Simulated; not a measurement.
**Run report: Pb$_{26}$S$_{27}$ (charge −2), field-gradient calculation (part 2 of 2)**

Continued. System: Pb$_{26}$S$_{27}$ (defect cell, 53 atoms in the cell, total charge −2). Method: DFT, PBE, plane waves, PAW, no spin polarisation; cutoff 420 eV, 2×2×2 k-mesh, Fermi–Dirac smearing of 0.3 eV. The structure derives from an entry of the Crystallography Open Database. The settings are looser than a standard set-up, so the numbers are not reference values.

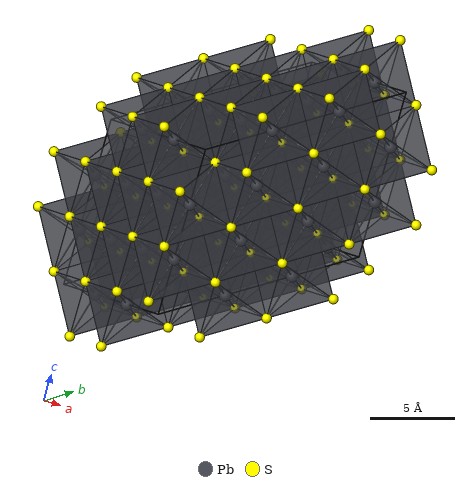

*The structure as given in the input (polyhedral view of the cell of the calculation, seen slightly off an axis; polyhedra are completed across the faces of the cell). An atom can appear more than once, as a periodic image.*

Output, continued:
```
  k-point 0: bands = ["-8.9292", "-8.9292", "-8.9292", "-8.9284", "-8.9284", "-8.9284", "-8.9038", "-8.9038", "-8.8972", "-8.8972", ... 144 levels left out ..., "-3.6640", "-3.6276", "-3.6276", "-0.2373", "-0.2373", "-0.2373", "-0.1888", "-0.1888", "-0.1888", "-0.1559", "-0.1206", "-0.1206", "-0.1206", "-0.1183", "-0.1183", "-0.0891", "-0.0278", "-0.0278", "-0.0278", "0.0101", "0.0101", "0.0101", "0.4662", "0.6494", "0.6494", "0.6494", "0.7057", "0.7057", "1.9751",
      "3.4938", "3.4938", "3.5055", "3.5889", "3.5889", "3.5889", "3.6154", "3.6154", "3.6154", "3.8537", "3.8537", "3.8537", "4.5992", "4.8040", "4.8040", "4.8766", "4.8766", "4.8766", "4.8888", "4.8888", "4.8888", "4.8932", "4.8932", "4.8932", "4.9762", "4.9762", "4.9762", "5.1454", "5.1454", "5.1454", "5.4329", "5.4616", "5.4616", "5.4616", "5.5426", "5.5426", "5.5426", "5.5448", "5.5448", "5.6102",
      "5.6102", "5.6102", "5.6667", "5.9307", "5.9307", "5.9307", "6.0692", "6.0692", "6.0692", "6.0730", "6.0730", "6.0907", "6.0907", "6.0907", "6.1099", "6.1099", "6.1934", "6.1934", "6.1934", "6.2163", "6.2163", "6.2163", "6.2335", "6.2335", "6.2335", "6.3085", "6.3085", "6.3085", "6.6036", "6.6036", "6.6440", "6.6440", "6.6440", "7.0590", "7.2772", "7.3938", "7.3938", "7.3938", "7.5441", "7.5441",
      "7.5441", "9.3447", "9.5095", "9.5099", "9.5099", "9.5099", "9.6744", "9.6744", "9.6744", "10.5560", "10.5560", "10.5560", "10.5660", "10.5716", "10.5716", "10.6023", "10.6023", "10.6023", "10.6232", "10.6232", "10.6232", "10.6702", "10.6702", "10.7237", "10.7237", "10.7237", "10.7387", "10.7387", "10.7387", "10.7946", "10.7946", "10.7946", "10.8106", "10.8106", "11.0873", "11.0873", "11.0873", "11.4531", "11.4531", "11.4531",
      "11.4920", "11.4920", "11.4920", "11.5180", "11.5462", "11.5462", "11.7409", "11.7409", "11.7409", "11.8182", "11.8693", "11.8693", "12.2417", "12.2417", "12.2912", "12.4663", "12.4663", "12.4663", "12.4723", "12.4723", "12.4723", "12.7291", "12.7291", "12.7821", "12.8307", "12.8307", "12.8307", "12.8516", "12.8516", "12.8516", "13.0312", "13.0312", "13.0312", "13.2468", "13.2468", "13.2468", "13.2646", "13.2646", "13.2646", "13.2727",
      "13.2727", "13.2727", "13.3328", "13.3328", "13.3328", "14.8239", "14.8239", "14.8239", "14.8908", "15.1791", "15.1791"]
  k-point 1: bands = ["-8.9378", "-8.9378", "-8.9346", "-8.9334", "-8.9334", "-8.9283", "-8.8962", "-8.8873", "-8.8873", "-8.8822", ... 144 levels left out ..., "-3.6848", "-3.6247", "-3.6247", "-0.7616", "-0.3484", "-0.3484", "-0.3335", "-0.2895", "-0.2545", "-0.2545", "-0.1805", "-0.1805", "-0.1509", "-0.1509", "-0.1310", "0.0531", "0.2569", "0.2920", "0.2920", "0.3649", "0.3649", "0.3996", "0.4055", "0.4391", "0.4391", "0.4716", "0.4716", "1.2125", "1.3150",
      "3.5173", "3.5888", "3.5888", "3.6402", "3.6402", "3.6750", "4.1095", "4.1095", "4.1175", "4.1175", "4.1231", "4.2658", "4.3107", "4.3568", "4.3834", "4.3834", "4.4382", "4.4382", "4.8000", "4.8000", "4.8096", "4.8324", "4.8331", "4.8331", "4.8711", "4.9389", "4.9389", "5.0082", "5.0774", "5.0774", "5.1508", "5.1855", "5.1855", "5.2811", "5.2811", "5.3104", "5.4410", "5.4530", "5.4759", "5.4759",
      "5.4793", "5.4863", "5.4863", "5.5866", "5.5866", "5.7572", "5.7782", "5.7782", "5.9570", "5.9570", "6.1456", "6.1691", "6.1703", "6.1703", "6.1919", "6.1919", "6.3022", "6.4543", "6.4543", "6.4793", "6.4793", "6.5193", "6.5863", "6.6921", "6.6921", "6.7155", "6.7155", "6.8484", "6.8708", "7.0774", "7.0774", "7.0912", "7.1941", "7.1941", "7.2030", "7.3685", "7.3685", "7.4893", "7.5061", "7.5061",
      "8.0406", "8.5006", "9.2454", "9.2511", "9.2511", "9.3657", "9.3657", "9.5279", "9.9122", "9.9251", "9.9251", "9.9509", "9.9509", "9.9822", "10.0544", "10.0544", "10.1084", "10.1084", "10.1693", "10.2338", "10.2338", "10.3451", "10.3676", "10.3676", "10.4130", "10.4319", "11.1503", "11.1503", "11.4047", "11.4980", "11.6875", "11.7316", "11.7345", "11.7345", "11.7793", "11.7793", "11.8274", "11.8599", "11.8599", "11.9007",
      "11.9007", "11.9029", "11.9447", "11.9447", "11.9542", "11.9646", "11.9646", "12.0618", "12.0618", "12.0660", "12.0907", "12.0907", "12.1117", "12.1340", "12.1552", "12.1552", "12.2230", "12.2230", "12.2670", "12.2765", "12.2765", "12.3842", "12.3842", "12.4971", "12.5501", "12.5633", "12.5633", "12.6369", "12.6369", "12.7477", "12.7604", "12.7604", "12.7727", "12.8079", "12.8572", "12.8572", "12.9055", "12.9174", "12.9174", "13.6423",
      "13.6618", "13.6618", "13.7433", "13.7841", "13.7841", "13.9221", "13.9251", "13.9251", "13.9529", "14.1075", "14.1075"]
  k-point 2: bands = ["-8.9571", "-8.9421", "-8.9421", "-8.9189", "-8.9189", "-8.9105", "-8.9034", "-8.8976", "-8.8866", "-8.8809", ... 144 levels left out ..., "-3.6891", "-3.6151", "-3.5600", "-0.5630", "-0.4695", "-0.4695", "-0.4617", "-0.4352", "-0.4301", "-0.4301", "-0.2351", "0.0192", "0.0192", "0.0592", "0.0592", "0.0632", "0.0859", "0.1223", "0.2009", "0.2788", "0.2788", "0.3241", "0.5211", "0.5362", "0.6228", "0.6228", "0.8622", "1.2290", "1.2707",
      "2.9090", "3.1820", "3.1988", "3.3662", "3.3662", "4.0555", "4.0555", "4.1548", "4.2857", "4.3267", "4.3343", "4.4228", "4.4354", "4.4354", "4.4457", "4.6007", "4.6007", "4.7077", "4.7077", "4.8354", "4.8910", "4.9307", "4.9428", "4.9428", "4.9854", "5.0293", "5.0463", "5.0574", "5.0574", "5.0613", "5.0800", "5.0800", "5.2763", "5.2763", "5.2776", "5.2776", "5.2828", "5.3475", "5.5132", "5.5132",
      "5.6286", "5.6484", "5.6484", "5.6509", "5.7330", "5.7533", "5.7533", "5.7917", "5.8375", "5.8667", "6.0001", "6.0001", "6.2130", "6.3149", "6.3149", "6.3300", "6.3912", "6.4647", "6.4647", "6.5549", "6.5559", "6.5559", "6.5607", "6.5607", "6.5765", "6.5964", "6.6749", "6.6754", "6.7146", "6.7248", "6.7248", "6.7773", "6.9541", "6.9727", "6.9905", "6.9905", "7.2410", "7.3258", "7.3653", "7.4606",
      "7.4606", "9.8119", "9.8119", "9.8155", "9.8230", "9.8308", "9.8308", "9.8583", "9.8671", "9.8988", "9.9187", "10.1271", "10.1271", "10.3561", "10.3818", "10.4175", "10.4175", "10.4263", "10.4678", "10.4678", "10.4760", "10.5671", "10.7405", "10.7948", "10.7948", "10.8254", "10.9424", "10.9549", "10.9549", "10.9978", "10.9989", "11.0401", "11.1279", "11.1819", "11.1845", "11.1845", "11.2511", "11.4732", "11.5073", "11.5111",
      "11.5122", "11.5122", "11.5685", "11.5685", "11.6511", "11.6511", "11.6688", "11.7452", "11.7548", "11.7846", "11.7846", "11.9012", "11.9703", "12.1771", "12.1906", "12.2123", "12.2123", "12.2210", "12.2457", "12.2466", "12.2466", "12.2466", "12.2786", "12.2941", "12.2941", "12.3080", "12.3309", "12.5476", "12.5476", "12.6540", "12.6540", "12.9011", "12.9011", "13.1469", "13.1505", "13.1505", "13.1554", "13.4682", "13.5012", "13.6011",
      "13.6011", "13.6103", "14.2399", "14.5513", "14.5513", "14.7864", "14.8187", "14.8254", "14.8280", "14.8782", "14.8782"]
--- Löwdin populations: 53 sites ---
  site symbol       q [e]
     0     Pb     13.5112
     1     Pb     13.5112
     2     Pb     13.5112
     3     Pb     13.5237
     4     Pb     13.5112
     5     Pb     13.5112
     6     Pb     13.5112
     7     Pb     13.5237
     8     Pb     13.5112
     9     Pb     13.5237
    10     Pb     13.5112
    11     Pb     13.5237
    12     Pb     13.5237
    13     Pb     13.5335
    14     Pb     13.5112
    15     Pb     13.5335
    16     Pb     13.5335
    17     Pb     13.5112
    18     Pb     13.5112
    19     Pb     13.5237
    20     Pb     13.5112
    21     Pb     13.5335
    22     Pb     13.5335
    23     Pb     13.5237
    24     Pb     13.5335
    25     Pb     13.5237
    26      S      6.4684
    27      S      6.4684
    28      S      6.4864
    29      S      6.4684
    30      S      6.4723
    31      S      6.4723
    32      S      6.4864
    33      S      6.4723
    34      S      6.4864
    35      S      6.4684
    36      S      6.4723
    37      S      6.4723
    38      S      6.4723
    39      S      6.4854
    40      S      6.4723
    41      S      6.4723
    42      S      6.4723
    43      S      6.4684
    44      S      6.4864
    45      S      6.4723
    46      S      6.4864
    47      S      6.4723
    48      S      6.4723
    49      S      6.4684
    50      S      6.4864
    51      S      6.4684
    52      S      6.4684
  spilling = 0.003136 (of n_electrons = 528.000000)
```

File populations.tsv:
```
# site	symbol	l	j	q
# orbitals = lowdin
# n_electrons = 528.000000
# spilling = 0.003136
0	Pb	0_6S	-	1.935087
0	Pb	1_6P	-	1.579207
0	Pb	2_5D	-	9.996891
1	Pb	0_6S	-	1.935087
1	Pb	1_6P	-	1.579207
1	Pb	2_5D	-	9.996891
2	Pb	0_6S	-	1.935087
2	Pb	1_6P	-	1.579207
2	Pb	2_5D	-	9.996891
3	Pb	0_6S	-	1.938031
3	Pb	1_6P	-	1.588725
3	Pb	2_5D	-	9.996946
4	Pb	0_6S	-	1.935087
4	Pb	1_6P	-	1.579207
4	Pb	2_5D	-	9.996891
5	Pb	0_6S	-	1.935087
5	Pb	1_6P	-	1.579207
5	Pb	2_5D	-	9.996891
6	Pb	0_6S	-	1.935087
6	Pb	1_6P	-	1.579207
6	Pb	2_5D	-	9.996891
7	Pb	0_6S	-	1.938031
7	Pb	1_6P	-	1.588725
7	Pb	2_5D	-	9.996946
8	Pb	0_6S	-	1.935087
8	Pb	1_6P	-	1.579207
8	Pb	2_5D	-	9.996891
9	Pb	0_6S	-	1.938031
9	Pb	1_6P	-	1.588725
9	Pb	2_5D	-	9.996946
10	Pb	0_6S	-	1.935087
10	Pb	1_6P	-	1.579207
10	Pb	2_5D	-	9.996891
11	Pb	0_6S	-	1.938031
11	Pb	1_6P	-	1.588725
11	Pb	2_5D	-	9.996946
12	Pb	0_6S	-	1.938031
12	Pb	1_6P	-	1.588725
12	Pb	2_5D	-	9.996946
13	Pb	0_6S	-	1.941815
13	Pb	1_6P	-	1.594502
13	Pb	2_5D	-	9.997183
14	Pb	0_6S	-	1.935087
14	Pb	1_6P	-	1.579207
14	Pb	2_5D	-	9.996891
15	Pb	0_6S	-	1.941815
15	Pb	1_6P	-	1.594502
15	Pb	2_5D	-	9.997183
16	Pb	0_6S	-	1.941815
16	Pb	1_6P	-	1.594502
16	Pb	2_5D	-	9.997183
17	Pb	0_6S	-	1.935087
17	Pb	1_6P	-	1.579207
17	Pb	2_5D	-	9.996891
18	Pb	0_6S	-	1.935087
18	Pb	1_6P	-	1.579207
18	Pb	2_5D	-	9.996891
19	Pb	0_6S	-	1.938031
19	Pb	1_6P	-	1.588725
19	Pb	2_5D	-	9.996946
20	Pb	0_6S	-	1.935087
20	Pb	1_6P	-	1.579207
20	Pb	2_5D	-	9.996891
21	Pb	0_6S	-	1.941815
21	Pb	1_6P	-	1.594502
21	Pb	2_5D	-	9.997183
22	Pb	0_6S	-	1.941815
22	Pb	1_6P	-	1.594502
22	Pb	2_5D	-	9.997183
23	Pb	0_6S	-	1.938031
23	Pb	1_6P	-	1.588725
23	Pb	2_5D	-	9.996946
24	Pb	0_6S	-	1.941815
24	Pb	1_6P	-	1.594502
24	Pb	2_5D	-	9.997183
25	Pb	0_6S	-	1.938031
25	Pb	1_6P	-	1.588725
25	Pb	2_5D	-	9.996946
26	S	0_3S	-	1.793120
26	S	1_3P	-	4.675316
27	S	0_3S	-	1.793120
27	S	1_3P	-	4.675316
28	S	0_3S	-	1.810677
28	S	1_3P	-	4.675731
29	S	0_3S	-	1.793120
29	S	1_3P	-	4.675316
30	S	0_3S	-	1.793694
30	S	1_3P	-	4.678643
31	S	0_3S	-	1.793694
31	S	1_3P	-	4.678643
32	S	0_3S	-	1.810677
32	S	1_3P	-	4.675731
33	S	0_3S	-	1.793694
33	S	1_3P	-	4.678643
34	S	0_3S	-	1.810677
34	S	1_3P	-	4.675731
35	S	0_3S	-	1.793120
35	S	1_3P	-	4.675316
36	S	0_3S	-	1.793694
36	S	1_3P	-	4.678643
37	S	0_3S	-	1.793694
37	S	1_3P	-	4.678643
38	S	0_3S	-	1.793694
38	S	1_3P	-	4.678643
39	S	0_3S	-	1.798489
39	S	1_3P	-	4.686936
40	S	0_3S	-	1.793694
40	S	1_3P	-	4.678643
41	S	0_3S	-	1.793694
41	S	1_3P	-	4.678643
42	S	0_3S	-	1.793694
42	S	1_3P	-	4.678643
43	S	0_3S	-	1.793120
43	S	1_3P	-	4.675316
44	S	0_3S	-	1.810677
44	S	1_3P	-	4.675731
45	S	0_3S	-	1.793694
45	S	1_3P	-	4.678643
46	S	0_3S	-	1.810677
46	S	1_3P	-	4.675731
47	S	0_3S	-	1.793694
47	S	1_3P	-	4.678643
48	S	0_3S	-	1.793694
48	S	1_3P	-	4.678643
49	S	0_3S	-	1.793120
49	S	1_3P	-	4.675316
50	S	0_3S	-	1.810677
50	S	1_3P	-	4.675731
51	S	0_3S	-	1.793120
51	S	1_3P	-	4.675316
52	S	0_3S	-	1.793120
52	S	1_3P	-	4.675316
```

The run was set up as follows.

Input file:
```yaml
crystal:
  lattice:
    - [0.0, 8.89725, 8.89725]
    - [8.89725, 0.0, 8.89725]
    - [8.89725, 8.89725, 0.0]
  atoms:
    - { symbol: Pb, position: [0.0, 0.0, 0.3333333333] }
    - { symbol: Pb, position: [0.0, 0.0, 0.6666666667] }
    - { symbol: Pb, position: [0.0, 0.3333333333, 0.0] }
    - { symbol: Pb, position: [0.0, 0.3333333333, 0.3333333333] }
    - { symbol: Pb, position: [0.0, 0.3333333333, 0.6666666667] }
    - { symbol: Pb, position: [0.0, 0.6666666667, 0.0] }
    - { symbol: Pb, position: [0.0, 0.6666666667, 0.3333333333] }
    - { symbol: Pb, position: [0.0, 0.6666666667, 0.6666666667] }
    - { symbol: Pb, position: [0.3333333333, 0.0, 0.0] }
    - { symbol: Pb, position: [0.3333333333, 0.0, 0.3333333333] }
    - { symbol: Pb, position: [0.3333333333, 0.0, 0.6666666667] }
    - { symbol: Pb, position: [0.3333333333, 0.3333333333, 0.0] }
    - { symbol: Pb, position: [0.3333333333, 0.3333333333, 0.3333333333] }
    - { symbol: Pb, position: [0.3333333333, 0.3333333333, 0.6666666667] }
    - { symbol: Pb, position: [0.3333333333, 0.6666666667, 0.0] }
    - { symbol: Pb, position: [0.3333333333, 0.6666666667, 0.3333333333] }
    - { symbol: Pb, position: [0.3333333333, 0.6666666667, 0.6666666667] }
    - { symbol: Pb, position: [0.6666666667, 0.0, 0.0] }
    - { symbol: Pb, position: [0.6666666667, 0.0, 0.3333333333] }
    - { symbol: Pb, position: [0.6666666667, 0.0, 0.6666666667] }
    - { symbol: Pb, position: [0.6666666667, 0.3333333333, 0.0] }
    - { symbol: Pb, position: [0.6666666667, 0.3333333333, 0.3333333333] }
    - { symbol: Pb, position: [0.6666666667, 0.3333333333, 0.6666666667] }
    - { symbol: Pb, position: [0.6666666667, 0.6666666667, 0.0] }
    - { symbol: Pb, position: [0.6666666667, 0.6666666667, 0.3333333333] }
    - { symbol: Pb, position: [0.6666666667, 0.6666666667, 0.6666666667] }
    - { symbol: S, position: [0.1666666667, 0.1666666667, 0.1666666667] }
    - { symbol: S, position: [0.1666666667, 0.1666666667, 0.5] }
    - { symbol: S, position: [0.1666666667, 0.1666666667, 0.8333333333] }
    - { symbol: S, position: [0.1666666667, 0.5, 0.1666666667] }
    - { symbol: S, position: [0.1666666667, 0.5, 0.5] }
    - { symbol: S, position: [0.1666666667, 0.5, 0.8333333333] }
    - { symbol: S, position: [0.1666666667, 0.8333333333, 0.1666666667] }
    - { symbol: S, position: [0.1666666667, 0.8333333333, 0.5] }
    - { symbol: S, position: [0.1666666667, 0.8333333333, 0.8333333333] }
    - { symbol: S, position: [0.5, 0.1666666667, 0.1666666667] }
    - { symbol: S, position: [0.5, 0.1666666667, 0.5] }
    - { symbol: S, position: [0.5, 0.1666666667, 0.8333333333] }
    - { symbol: S, position: [0.5, 0.5, 0.1666666667] }
    - { symbol: S, position: [0.5, 0.5, 0.5] }
    - { symbol: S, position: [0.5, 0.5, 0.8333333333] }
    - { symbol: S, position: [0.5, 0.8333333333, 0.1666666667] }
    - { symbol: S, position: [0.5, 0.8333333333, 0.5] }
    - { symbol: S, position: [0.5, 0.8333333333, 0.8333333333] }
    - { symbol: S, position: [0.8333333333, 0.1666666667, 0.1666666667] }
    - { symbol: S, position: [0.8333333333, 0.1666666667, 0.5] }
    - { symbol: S, position: [0.8333333333, 0.1666666667, 0.8333333333] }
    - { symbol: S, position: [0.8333333333, 0.5, 0.1666666667] }
    - { symbol: S, position: [0.8333333333, 0.5, 0.5] }
    - { symbol: S, position: [0.8333333333, 0.5, 0.8333333333] }
    - { symbol: S, position: [0.8333333333, 0.8333333333, 0.1666666667] }
    - { symbol: S, position: [0.8333333333, 0.8333333333, 0.5] }
    - { symbol: S, position: [0.8333333333, 0.8333333333, 0.8333333333] }
total_charge: -2
kpoints:
  mp_grid: { grid: [2, 2, 2] }
scf:
  occupations: { method: fermi_dirac, width: 0.3 }
hamiltonian:
  xc: pbe
  pseudopotentials: { kind: paw }
output:
  forces: true
  stress: true
  populations: true
  efg: { quadrupole_moments_barn: { S: -0.0694 }, contact_densities: true }
```

Launch command:
```bash
dft run input.yaml --threads 4 --pin off --max-ram 8192MiB --backend cpu --events-out ev --progress --plain --runs-dir out
```

Summary:

```tsv
quantity	value
outcome	converged
electrons treated	528
free energy	−333934.4849 eV
Fermi energy	8.392 eV
pressure	1.48 GPa
field gradient V_zz (10²¹ V/m²)	Pb 3.57, Pb 3.57, Pb 3.57, Pb −0.0008, Pb 3.57, Pb 3.57, Pb 3.57, Pb −0.0008 (the first 8 of 53 sites)
largest force (length of the vector)	0.463 eV/Å
hardware	4 threads of Arm Neoverse V2, 24 GiB of memory available, shared host
wall time	58 s (CPU time 3.7 min)
peak memory	6.5 GiB
```

Remarks:

Settings noted for this run: scf.occupations.width = null, scf.occupations.method = "tetrahedron_uncorrected", scf.occupations.method = "fermi_dirac", scf.occupations.width = 0.3. These settings are looser than, or depart from, a standard set-up, so the numbers are not reference values for this system. Warnings of the run: the field gradients leave out spin–orbit coupling. The cell is charged and computed with a neutralising background, so its energy and pressure depend on the cell and aren't those of a real crystal. Spin–orbit coupling is left out, which matters for Pb.
